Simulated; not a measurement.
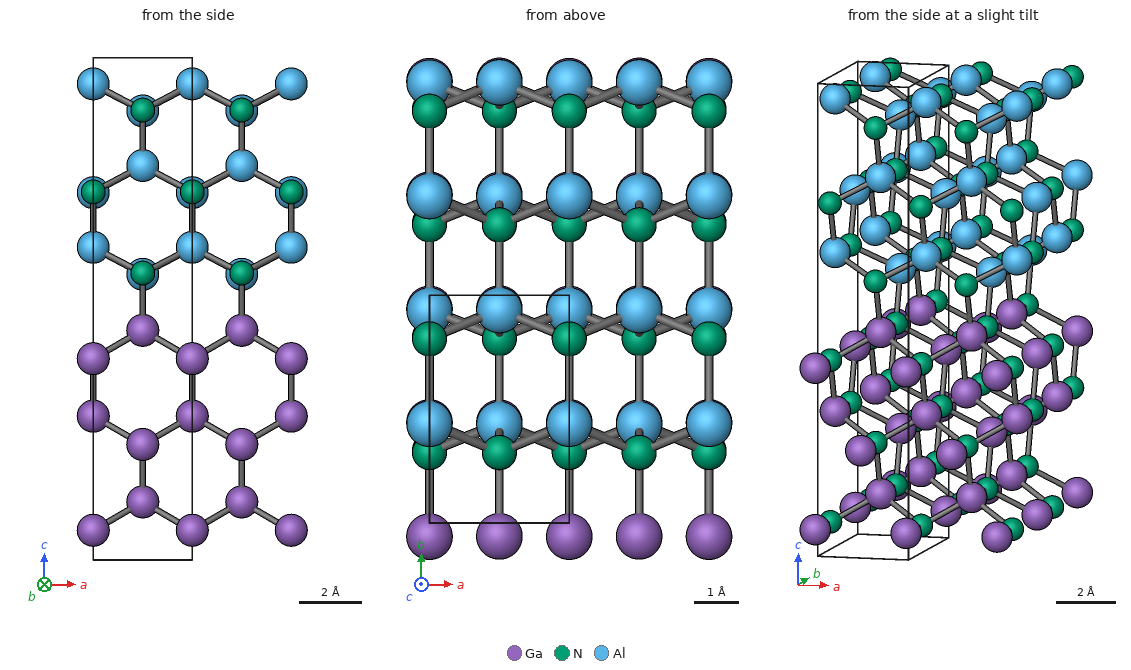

A ball-and-stick picture of a periodic stack of two materials, seen from the side, from above and from the side at a slight tilt; the box is the simulation cell in a reduced setting, and 2×2 cells are drawn in the plane (a layer on the cell's face shows at both ends).

> Identify both sides of the interface and their planes.

GaN (1 0 0) (P6_3mc, 12 atoms) and AlN (1 0 0) (P6_3mc, 12 atoms).

> Give the in-plane cell and the period of the stack.

The in-plane vectors are 3.22 and 5.24 Å long, those of GaN, to which AlN is strained; the stack repeats after 16.3 Å.

The atoms and the stacking vector were relaxed with the program, DFT PBE, scalar-relativistic, plane waves, PAW, the in-plane cell held. The two parents, named as they started, are listed structures, not always the stable forms, and thin layers can change their stacking on relaxation.

Run time: the PBE cell relaxation behind this (24 atoms in its input) took 14 min of wall time on 4 threads of Arm Neoverse V1, with a peak memory of 1.4 GiB. The host was shared, so the time is rough. The program was a development build.
